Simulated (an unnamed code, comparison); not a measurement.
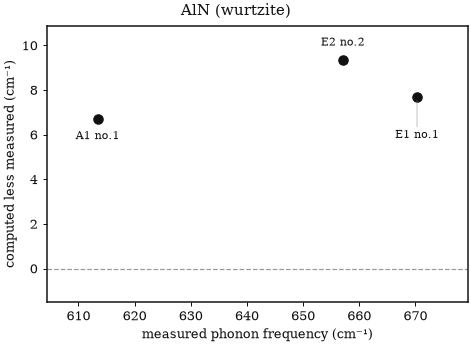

Calculation (unnamed code): density functional and related methods for the ideal system with static nuclei, beside a published experiment.

```
    setting   value
     method     LDA
wave cutoff  420 eV
     k mesh   9x9x6
```

Cell as given: a = 3.113 Å, b = 3.113 Å, c = 4.981 Å, α = 90.00°, β = 90.00°, γ = 120.00°; 4 atoms.

Comparison of calculated and measured values of the phonon frequency for AlN (wurtzite), space group P6_3mc (No. 186). The deviations are plotted against the measured values.

The measurement: Raman spectroscopy, 532 nm excitation; ceramic.

Where a cell is printed it is the start; the values come from the cell relaxed at the level named.

The mean deviation, computed less measured, is 7.9 cm⁻¹ and the mean absolute deviation 7.9 cm⁻¹; every computed value is too high. The largest miss is that of E2 no.2: 666.4 computed against 657.1 cm⁻¹ measured. The values, computed (measured): A1 no.1 620.1 (613.4); E2 no.2 666.4 (657.1); E1 no.1 678.0 (670.3).

Keep in mind: about the measurement of A1 no.1: pristine hot-pressed polycrystalline ceramic stabilized with Y2O3, with residual deformation distortions; same symmetry and transverse character, the only A1 optical mode of wurtzite; about the measurement of E2 no.2: pristine hot-pressed polycrystalline ceramic stabilized with Y2O3, with residual deformation distortions; the upper of the two E2 modes, matched by rank within the symmetry; about the measurement of E1 no.1: pristine hot-pressed polycrystalline ceramic stabilized with Y2O3, with residual deformation distortions; same symmetry and transverse character, the only E1 optical mode of wurtzite.

Notes kept with the whole set of runs made for this paper; some concern runs or levels that aren't shown here:
- Warning in the output of PBE, cutoff lowered to 240 eV probe on 6×6×4, PBE, cutoff lowered to 240 eV relax on 9×9×6, PBE, cutoff lowered to 240 eV tight on 9×9×6, PBE, cutoff lowered to 240 eV gamma on 9×9×6: Warning: basis.ecutwfc = 240 eV is below the records' recommended 420 eV, and the density's cutoff is lower with it unless basis.ecutrho_ratio is high enough to keep the records' density cutoff: compare with a run at a higher cutoff
- Warning in the output of PBE, coarse k mesh gamma on 3×3×2: WARN: field response: ε∞ stands inside a basis, on 6×6×4 points; the force constants stand on the 3×3×2 k-mesh, whose period is 8.65 times the interband length at k = (0.0000, 0.0000, 0.0000), direct gap 3.955 eV, under 14: take them and everything formed from them as unconverged, and compare with a denser kpoints.mp_grid
- With these PAW datasets hybrid functionals give less accurate pressures for W, Ta, Re, Os and Al, so hybrid cells of such compounds carry an extra error.
- The levels marked 'coarse k mesh' or 'cutoff lowered' are unconverged on purpose, to show what the saving costs.
- The runs used are flagged as follows: the cutoff lies below the one recommended for the datasets (PBE, cutoff lowered to 240 eV probe on 6×6×4, PBE, cutoff lowered to 240 eV relax on 9×9×6, PBE, cutoff lowered to 240 eV tight on 9×9×6, PBE, cutoff lowered to 240 eV gamma on 9×9×6); the k mesh is coarse for the response to a field (PBE, coarse k mesh gamma on 3×3×2).
- A check of the database entry that serves as start cell says: inner coordinate u about 0.002 short. It is no reference to that extent; relaxed levels don't depend on it.
- Finished on this crystal but giving none of the quantities compared: G0W0 on PBE, dielectric-dependent PBE0, Hartree-Fock.

Cost: 27 of the runs behind this (unnamed code) needed 1 s to 3.6 min of wall time each (median 11 s), on 1 to 4 threads of various AMD EPYC, Arm Neoverse and Intel Xeon processors (where recorded). For example: PBE single point (3 runs, 4 atoms), 1 to 1.8 s each on one thread; LDA single point (4 atoms), 1.5 s on 2 threads; PBE+D3(BJ) cell relaxation (4 atoms), 8.7 s on 2 threads; LDA cell relaxation (2 runs, 4 atoms), 6 to 21 s each on 2 threads; LDA phonon run, 87 s on 2 threads; PBE phonon run (3 runs), 15 s to 3.6 min each on one thread. Launch command of the longest: `dft run input.yaml --threads 1 --pin off --max-ram 2560MiB --backend cpu --events-out ev --progress --plain --runs-dir out`. Each time covers all that its run computed. Some hosts were shared with other jobs. The unnamed code was a development build.
